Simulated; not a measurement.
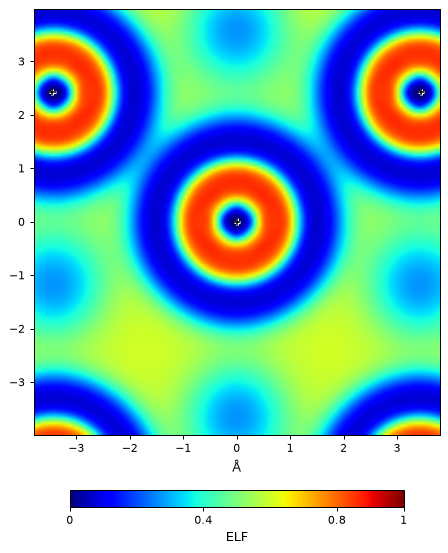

The electron localisation function on a plane through atoms (crosses mark nuclei in the plane).

These are results of DFT PBEsol, scalar-relativistic, plane waves, PAW, not measurements.

Candidates:
A. Ta2N, a = 3.08 Å, b = 3.08 Å, c = 4.82 Å, α = 90.00°, β = 90.00°, γ = 120.00°. Space group P-3m1; a cell that goes back to a database of computed crystals (as listed there, or changed since), not necessarily the ambient phase; computed without spin polarisation.
B. Sr, a = 4.20 Å, b = 4.20 Å, c = 6.89 Å, α = 90.00°, β = 90.00°, γ = 120.00°. Space group P6₃/mmc.
C. ScAl3, a = 5.72 Å, b = 5.79 Å, c = 4.07 Å, α = 90.00°, β = 90.00°, γ = 90.00°. Space group Cmmm; a structure from a database of computed crystals, not necessarily the ambient phase; changed on purpose from its base cell (strain +0.0125 x Voigt [0, 0, 0, 1, 0, 0], atoms carried along).

### Which candidate gave the map?

Candidate B: Sr on the (110) plane of the conventional cell, which holds Sr. Sr–Sr (4.21 Å): the ELF is about 0.30 at the midpoint: no localised pair shows between them.

Wall times: PBEsol single point (4 atoms), 17 s; PBEsol cell relaxation (2 runs, 2 to 3 atoms), 14 s to 3.2 min each. They ran on one thread of various Arm Neoverse and Intel Xeon processors. The times give a sense of scale, and aren't a controlled comparison. The hosts were shared with other jobs. The program was a development build.
